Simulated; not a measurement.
# SiO₂: single-point calculation

- system: SiO₂ (P1, 9 atoms in the cell)
- method: DFT LDA, scalar-relativistic, plane waves, PAW, no spin polarisation

The structure derives from a Materials Project entry. It belongs to a series of runs on one base structure; here: atom 9 moved 1.20 A. Figures and captions count atoms from 1; the log counts them from 0 in places.

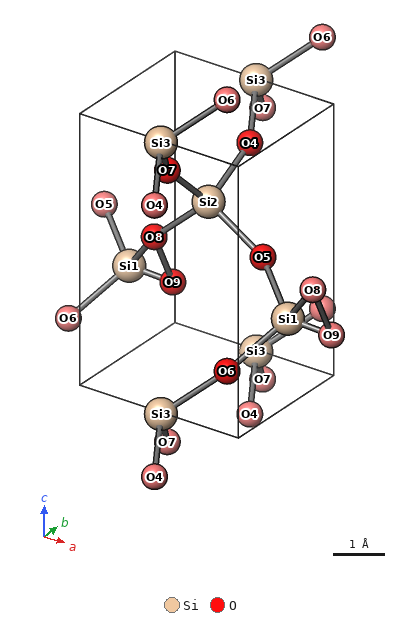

Figure 1. The input geometry (ball-and-stick view of the cell of the calculation, seen slightly off an axis; neighbours outside the cell are drawn fainter; atoms are numbered from 1 in the order of the input). An atom can appear more than once, as a periodic image.

Input
```yaml
crystal:
  lattice:
    - [5.0386983803, 0.0, 0.0]
    - [-2.5193491901, 4.3636407993, 0.0]
    - [0.0, 0.0, 5.5248550125]
  atoms:
    - { symbol: Si, position: [-0.0007455149, 0.5212588352, 0.3194454498] }
    - { symbol: Si, position: [0.4992544851, 0.5212588352, 0.6527787831] }
    - { symbol: Si, position: [0.4992544851, 0.0212588352, -0.0138878835] }
    - { symbol: O, position: [0.5836493874, 0.8134562863, 0.8194454498] }
    - { symbol: O, position: [0.7914519363, 0.6056537374, 0.4861121165] }
    - { symbol: O, position: [0.7914519363, 0.229061384, 0.1527787831] }
    - { symbol: O, position: [0.4148595829, 0.229061384, 0.8194454498] }
    - { symbol: O, position: [0.207057034, 0.4368639329, 0.4861121165] }
    - { symbol: O, position: [0.2137666679, 0.6221267698, 0.277769735] }
basis:
  ecutwfc: 420
kpoints:
  mp_grid: { grid: [6, 6, 4] }
hamiltonian:
  xc: lda
scf:
  occupations: { method: gaussian, width: 0.05 }
output:
  forces: true
  stress: true
  eigenvalues: true
```

Launched with:
```bash
dft run input.yaml --threads 2 --pin off --max-ram 5120MiB --backend cpu --events-out ev --progress --plain --runs-dir out
```

Log
```
Engine: dft, aarch64-unknown-linux-gnu
Pseudopotentials: kind: paw
Pseudopotential: Si, paw, valence charge 4, recommended cutoff 420 eV (normal), Si.paw
Pseudopotential: O, paw, valence charge 6, recommended cutoff 420 eV (normal), O.paw
Functional definition: SPW92
  exchange = slater_x
  correlation = pw_c
Crystal: 9 atoms, lattice volume = 121.475 Å³
Basis set: ecut = 420 eV, 2413 PW (Γ)
Bands: 33, of which v1, the nominal top of the filled ones, is band 24 counted from 1 (23 counted from 0)
Symmetry: 1 space group operations
Space group: P1 (ITA 1), of the structure as read, at distance tolerance 5.0e-5 Å
k-points: 76 of 144 (time reversal used)
Non-local potential: Si, projectors of the file, l = 0: 2, l = 1: 2, l = 2: 2
Non-local potential: O, projectors of the file, l = 0: 2, l = 1: 2, l = 2: 1
PAW form: soft (Blöchl's): semilocal exchange-correlation on the pseudo side does not see the compensation charge
PAW frozen core: Si, regenerated for the run's functional, and the local potential with it (the file was generated under x = pbe(κ = 0.804, μ = 0.2195149727645171), c = pbe(β = 0.06672455060314922))
PAW frozen core: O, regenerated for the run's functional, and the local potential with it (the file was generated under x = pbe(κ = 0.804, μ = 0.2195149727645171), c = pbe(β = 0.06672455060314922))
PAW one-centre angular grid: Si, 110 points (default); XC on 64 Gauss nodes
PAW one-centre angular grid: O, 110 points (default); XC on 64 Gauss nodes
Initial density: superposition of atomic densities (neutral atoms: chi_scale 0, normalization atom), corrected by the library's trained network
Initial wavefunctions: pseudopotential atomic-orbital guess
Functional: x = slater, c = lda
SCF iter   1: F=—  HF=-5129.611729 eV  |F-HF|=—  |Δ(HF+E_count)|=         —  Δρ=5.28e-2  dr2=3.09e0  ethr=1.77e-3  ⟨swp⟩=6.3  Hψ=13808  notcnv=0  defer=122
preconditioner: auto → Resta (q_TF=auto, 2.337 Å⁻¹)  ε∞=3.1  [insulator: Δε(μ)=1.457 eV  Ē_g=16.041 eV  σ=0.050 eV  W_gap=1.00  n_scr=22 (ndim 8)  ℏωp=23.3 eV  f_vac=0.168  D(μ)=0.00/eV (n_scr^D=0)  ε∞_Penn≈3.1]
SCF iter   2: F=—  HF=-5129.442634 eV  |F-HF|=—  |Δ(HF+E_count)|=   1.69e-1  Δρ=4.36e-2  dr2=2.46e0  ethr=1.77e-3  ⟨swp⟩=3.0  Hψ=5806  notcnv=0  defer=251
SCF iter   3: F=—  HF=-5129.148814 eV  |F-HF|=—  |Δ(HF+E_count)|=   2.94e-1  Δρ=1.12e-2  dr2=1.43e-1  ethr=1.77e-3  ⟨swp⟩=3.2  Hψ=5078  notcnv=0  defer=261
SCF iter   4: F=—  HF=-5129.147883 eV  |F-HF|=—  |Δ(HF+E_count)|=   9.31e-4  Δρ=4.01e-3  dr2=1.40e-2  ethr=2.97e-4  ⟨swp⟩=2.2  Hψ=3047  notcnv=0  defer=185
automatic band count: iteration 4 solves 32 bands in place of 33: the levels show a gap, and the empty bands left out lie too high to hold charge; the band table lists the bands solved (type scf.n_extra_bands for more)
SCF iter   5: F=—  HF=-5129.151507 eV  |F-HF|=—  |Δ(HF+E_count)|=   3.62e-3  Δρ=1.31e-3  dr2=2.19e-3  ethr=2.92e-5  ⟨swp⟩=2.0  Hψ=4195  notcnv=0  defer=185
SCF iter   6: F=—  HF=-5129.151496 eV  |F-HF|=—  |Δ(HF+E_count)|=   1.12e-5  Δρ=5.86e-4  dr2=4.16e-4  ethr=4.55e-6  ⟨swp⟩=3.0  Hψ=3803  notcnv=0  defer=185
SCF iter   7: F=—  HF=-5129.151453 eV  |F-HF|=—  |Δ(HF+E_count)|=   4.31e-5  Δρ=2.61e-4  dr2=1.21e-4  ethr=8.66e-7  ⟨swp⟩=2.0  Hψ=3377  notcnv=0  defer=185
SCF iter   8: F=—  HF=-5129.151445 eV  |F-HF|=—  |Δ(HF+E_count)|=   8.39e-6  Δρ=8.41e-5  dr2=7.36e-6  ethr=2.51e-7  ⟨swp⟩=2.1  Hψ=3620  notcnv=0  defer=185
SCF iter   9: F=—  HF=-5129.151444 eV  |F-HF|=—  |Δ(HF+E_count)|=   7.26e-7  Δρ=2.53e-5  dr2=1.01e-6  ethr=1.53e-8  ⟨swp⟩=2.0  Hψ=3728  notcnv=0  defer=185
SCF iter  10: F=-5129.151444 eV  HF=-5129.151444 eV  |F-HF|=3.13e-8  |Δ(HF+E_count)|=   1.30e-8  Δρ=6.49e-6  dr2=5.92e-8  ethr=2.08e-10  ⟨swp⟩=10.6  Hψ=13277  notcnv=0
SCF 1 converged in 10 iterations: F = -5129.151444 eV  dr2 = 5.92e-8
  greatest PAW one-centre occupation: 0.942 electrons in one spin orbital (limit 2), on the O atom at site 8 (counted from 0), in its partial waves of l = 0
```

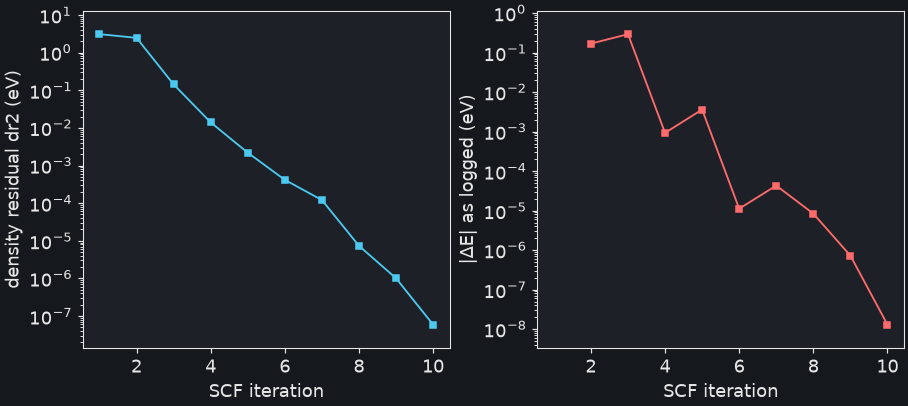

Figure 2. Convergence of the self-consistent field: density residual dr2 and size of the energy change against the SCF iteration. The residual falls at every step.

```
SCF converged after 10 iterations
Free energy (F): -5129.151444 eV
Harris-Foulkes:  -5129.151444 eV  (|F-HF|=3.13e-8)
Internal energy: -5129.151444 eV  (E = F + TS)
E sigma→0 (E₀):  -5129.151444 eV
Fermi energy:    5.129490 eV
--- Per-component energies (eV) ---
  E_band       = -260.047588
  E_kinetic    = 1234.354343
  E_local      = -3548.345713  (includes V_loc(G=0)·N_el)
  E_nonlocal   = 418.413224
  E_hartree    = 1298.886121
  E_xc         = -607.430670
  E_vxc        = -710.217771  (∫ρ·V_xc dr)
  E_paw        = -2361.787151  (= ΣΔE_a)
  E_vpaw       = -252.036214  (= ΣTr[D̂ρ^β])
  E_aug_tail   = 0.016389  (compensation charges beyond the density's cutoff)
  E_ewald      = -1564.092509
  E_core_change = 0.834521  (= ΣΔE_core)
  E_smearing   = -0.000000  (= −TS)
  E_closure    = 0.000000  (closes the sum)
  Σ components = -5129.151444   (vs F -5129.151444, Δ=0.00e0)
--- Forces (eV/Å), atoms counted from 1 ---
  atom   1  Si  -138.57283140   -74.70392464    38.49249075
  atom   2  Si    -0.24684567    -0.05474812    -0.16466100
  atom   3  Si    -0.05386412    -0.95796398     0.88716609
  atom   4  O     -0.02302620     0.08897932     0.05349138
  atom   5  O     -0.20374643     0.14714568     0.01177387
  atom   6  O     -1.50875769    -1.66395533    -0.52074098
  atom   7  O      0.06062102    -0.31738218     0.25907633
  atom   8  O      4.96614244   -10.40203997    14.06416135
  atom   9  O    135.58213891    87.86376474   -53.08263352
  max |Σ_I F_I| component: 1.69e-4 eV/Å
--- Stress (GPa, compression-positive) ---
      155.445125      75.106564     -31.796192
       75.106568      55.443050     -34.818474
      -31.796195     -34.818474      32.785369
  P = ⅓ Tr σ = 81.2245 GPa (812.245 kbar)
--- Band table (eV; the first three rows and the last of 76) ---
  k-point 0: bands = ["-20.4605", "-17.0773", "-15.8815", "-15.7894", "-15.6319", "-14.0083", "-7.4264", "-6.5457", "-5.7381", "-5.0783", "-4.0797", "-2.8421", "-2.6072", "-1.4189", "-1.2741", "-0.9438", "-0.8071", "-0.3916", "0.2255", "0.4946", "0.8138", "1.0524", "1.4269", "4.2328", "5.6763", "8.3726", "9.2411", "10.0237", "10.8400", "11.6078", "12.6034", "13.0823"]
  k-point 1: bands = ["-20.4551", "-17.1056", "-16.0512", "-15.6322", "-15.5619", "-14.0297", "-7.7129", "-6.3210", "-5.6353", "-5.0237", "-4.0369", "-2.9997", "-2.5224", "-1.5969", "-1.1549", "-1.0275", "-0.6937", "-0.3306", "0.0913", "0.5651", "0.6797", "0.9628", "1.5378", "4.2162", "6.0047", "8.3458", "9.3978", "10.0003", "10.8675", "11.4008", "12.3375", "12.9407"]
  k-point 2: bands = ["-20.4497", "-17.1341", "-16.1208", "-15.6322", "-15.4327", "-14.0531", "-7.9135", "-6.2111", "-5.4999", "-4.9947", "-3.9245", "-3.1540", "-2.4891", "-1.7226", "-1.1492", "-0.9493", "-0.6870", "-0.3046", "0.0373", "0.4549", "0.7321", "0.8760", "1.6001", "4.2284", "6.3095", "8.4218", "9.4490", "9.9866", "10.7917", "11.3133", "11.9371", "12.9468"]
  k-point 75: bands = ["-20.4092", "-16.7874", "-16.5293", "-15.8131", "-15.4849", "-13.9389", "-7.2593", "-6.3168", "-5.4276", "-4.7786", "-4.5703", "-3.0784", "-2.4426", "-1.9481", "-1.3069", "-1.1441", "-0.2036", "-0.1594", "0.0824", "0.1421", "0.6798", "0.9003", "1.2168", "4.3752", "6.1899", "9.5408", "10.0476", "10.5871", "10.9579", "11.2428", "11.5897", "12.3586"]
```

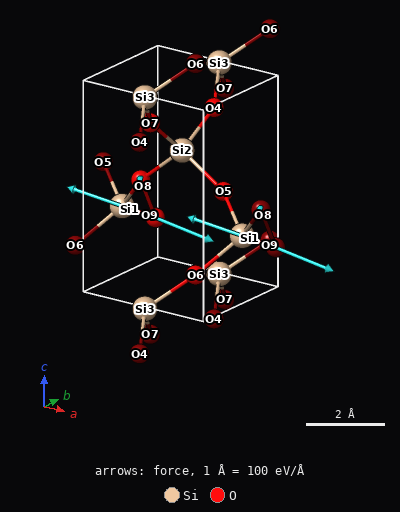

Figure 3. Forces on the atoms as teal arrows (ball-and-stick view of the cell of the calculation, seen slightly off an axis; neighbours outside the cell are drawn fainter; atoms are numbered from 1 in the order of the input); the smallest are left out. The largest act on O9 (170.06 eV/Å); Si1 (162.06 eV/Å). The geometry is not a stationary point of this energy.

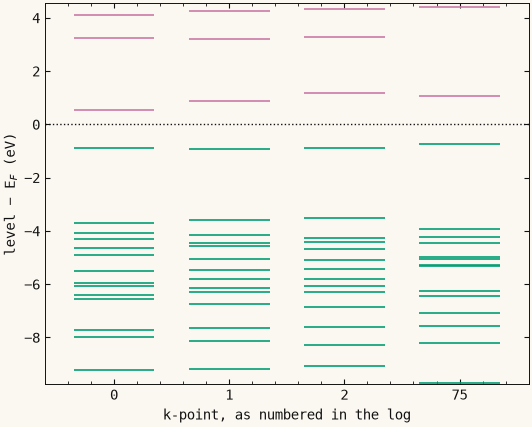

Figure 4. Kohn–Sham levels near the Fermi level (dotted) at the few k-points that the log prints; levels within 0.02 eV of each other stand side by side. Among these points the highest filled and lowest empty levels are 1.30 eV apart; the gap on the full mesh, 1.09 eV, has an edge at a point that isn't printed.

Key numbers

```csv
quantity,value
outcome,converged
space group (tolerance 0.01 Å),P1 (1)
electrons treated,48
free energy,−5129.1514 eV
Fermi energy,5.129 eV
gap on the k-point mesh,1.09 eV
pressure,81.22 GPa
largest force (length of the vector),170.060 eV/Å
hardware,"2 threads of Arm Neoverse V2, 24 GiB of memory available, shared host"
wall time,15 s (CPU time 29 s)
peak memory,0.46 GiB
```
